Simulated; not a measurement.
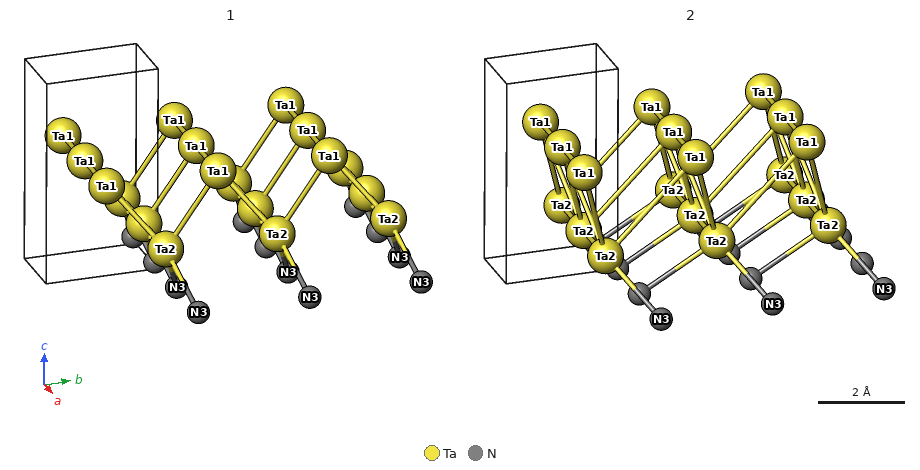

Two geometries of crystalline Ta₂N (set up in P1), drawn at one scale. One is the start of a relaxation, the other its converged end. The picture is a ball-and-stick view of the cell of the calculation, repeated 3 × 3 × 1 with one cell outlined, seen slightly off an axis.

The calculation used DFT PBE, scalar-relativistic, plane waves, PAW. Settings: plane-wave cutoff 420 eV; k-point mesh 12 × 12 × 8; occupations gaussian; smearing width 0.15 eV; no spin polarisation; atoms relaxed in a fixed cell; force threshold 0.01 eV/Å; at most 80 steps.

Which geometry has the lower energy?

Structure 2 is the relaxed one. Case: all atoms moved at random, sigma 0.25 Å for each component, cell strained at random, sigma 0.06; relaxed back. The energy falls by 1455 meV per atom in 8 geometry steps. Largest force component: 12 eV/Å at the start, 0.00075 eV/Å at the end. Ta2 moves most: 0.59 Å roughly along −b. By element the largest moves are Ta 0.59 Å, N 0.21 Å. The cell stays as it was. Among the contacts that change: Ta1–Ta2 3.162 → 4.099 Å, Ta1–Ta2 (another image) 3.760 → 2.910 Å, Ta1–Ta2 (another image) 2.307 → 3.130 Å, Ta1–N3 2.767 → 2.204 Å. New near contacts form, among them: Ta1–N3 (2.77 → 2.20 Å), Ta2–N3 (2.71 → 2.20 Å). Among the angles between lasting bonds that change: Ta2–Ta1–N3 127.4° → 95.9°, Ta1–Ta2–N3 141.9° → 158.7°, Ta2–Ta1–N3 124.6° → 109.8°. The space group (tolerance 0.01 Å) goes from P1 (No. 1) to P-1 (No. 2). Cost: 3.8 min on 2 threads of Arm Neoverse V1, with other jobs on the host, peak memory 0.72 GiB.
